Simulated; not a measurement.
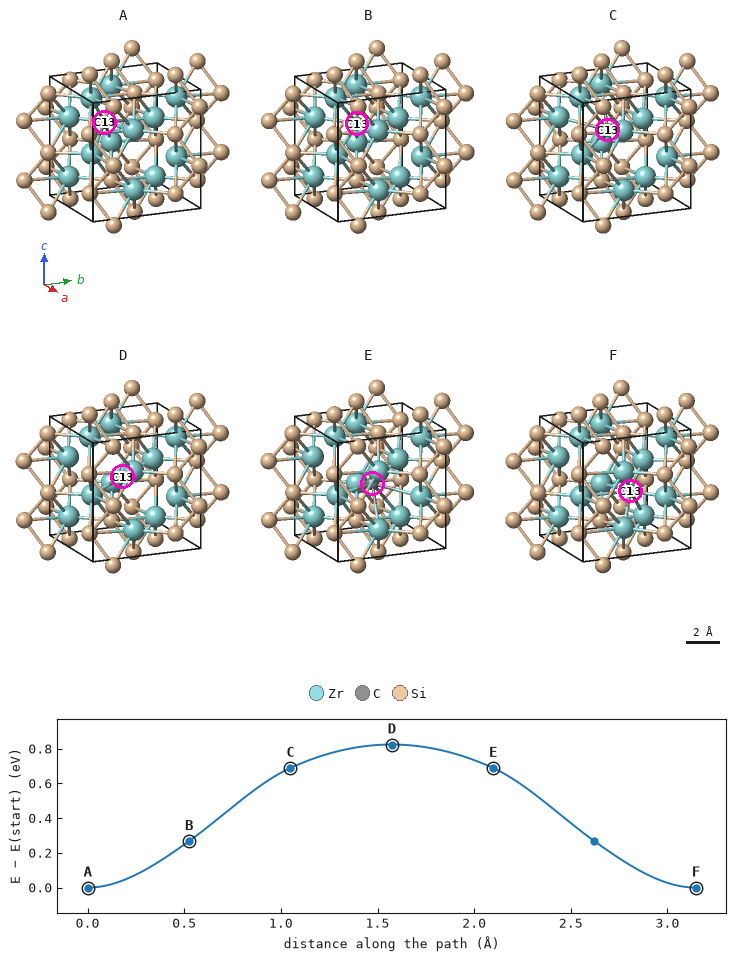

A search for the minimum-energy path of a defect cell of composition Zr$_{12}$Si$_{10}$C (23 atoms in the cell) by the nudged elastic band. Images are numbered from 0 (start) to 6 (end). Frames A to F are images 0, 1, 2, 3, 4, 6. Style: ball-and-stick. Shown: the simulation cell (origin moved), slightly off an axis. The moving atom is ringed, with any periodic copies. Bonds to atoms that aren't drawn are left out.

Level of theory: DFT PBE, scalar-relativistic, plane waves, PAW. Run with plane-wave cutoff 420 eV; k-point mesh 3 × 3 × 3; Gaussian smearing 0.1 eV; 5 movable images; climbing image.

**Read off the barrier and say what moves.**

The barrier is about 0.82 eV in both directions, with image 3 at the top; the ends have the same energy. The C atom travels furthest, 2.87 Å from end to end, along [1 1 −1], on a path that bends up to 0.25 Å away from the straight line. At the highest image its nearest neighbour (Zr) is 2.36 Å away, against 2.34 Å at the start, and the surrounding atoms stand up to 0.09 Å off the mean of their end positions. The band is converged.

Limits of the set-up: the periodic images lie only 7.5 Å apart, so the values are limited by the cell's size.

Cost: 8.4 min on 4 threads of Intel(R) Xeon(R) 6975P-C (Granite Rapids), on a shared host, peak memory 4 GiB.
